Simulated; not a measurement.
System: Ta₄C₃, space group R3m (No. 160).

Structure:
```
CELL_PARAMETERS angstrom
-3.10327 0.00000 0.00000
-1.55164 -2.68751 0.00000
1.55164 0.89584 10.16451
ATOMIC_POSITIONS crystal
Ta 0.37337 0.37337 0.36897
Ta 0.62446 0.62446 0.12223
Ta 0.20962 0.20962 0.87770
Ta 0.79440 0.79440 0.63204
C 0.50259 0.50259 0.75663
C 0.99602 0.99602 0.23690
C 0.08454 0.08454 0.50247
```

How it was computed, with an electronic-structure code: rigid opening of a crystal across a plane by lengthening cell vector c along the normal, one cut a cell, unrelaxed, by plane-wave density functional theory with PAW datasets, free energies less that of the undisturbed cell; scalar-relativistic. Level: PBEsol, no spin polarisation.

```csv
setting,value
wave cutoff,420 eV
k mesh,14×14×4
occupations,Gaussian
smearing width,0.15 eV
k shift,"(0, 0, 0) (mesh steps)"
start,relaxed
height of the cut,0 (fraction of cell vector c)
```

Predict the separation energy and traction against opening. The opening takes the values 0.0, 0.5, 1.0, 3.0 Å.

The separation energy rises from 0.0 mJ/m² at opening 0.0 Å to 5618.8 mJ/m² at 3.0 Å. The traction goes from 0.34 GPa at opening 0.0 Å to 2.19 GPa at 3.0 Å, not monotonically, with a high of 36.28 GPa at 0.5 Å.

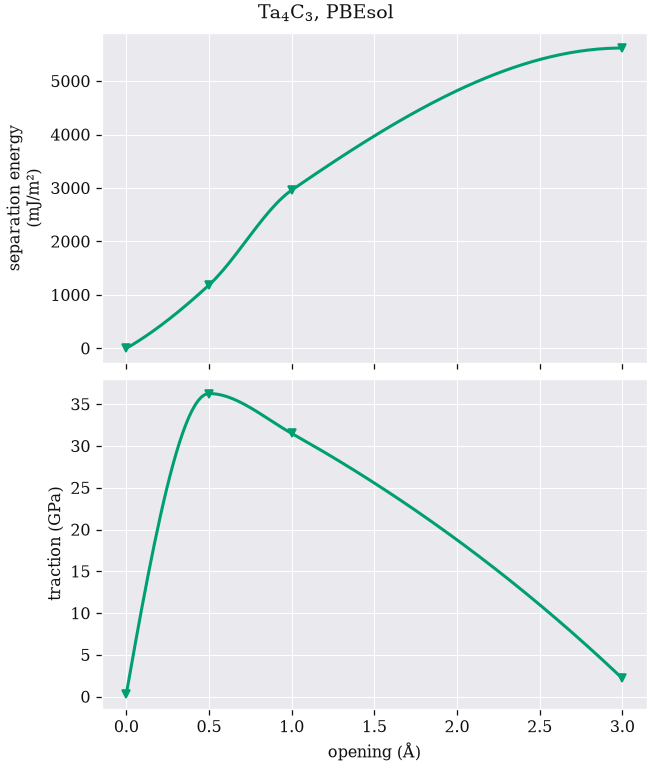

Run times: 4 of the runs behind this (PBEsol single point; inputs of 7 atoms) took 16 to 25 s of wall time each, on 2 threads of Intel Xeon Platinum 8581C (Emerald Rapids). Launch command: `dft run input.yaml --threads 2 --pin off --max-ram 5120MiB --backend cpu --events-out ev --progress --plain --runs-dir out`. The hosts were shared, so the times are rough. The program was a development build.
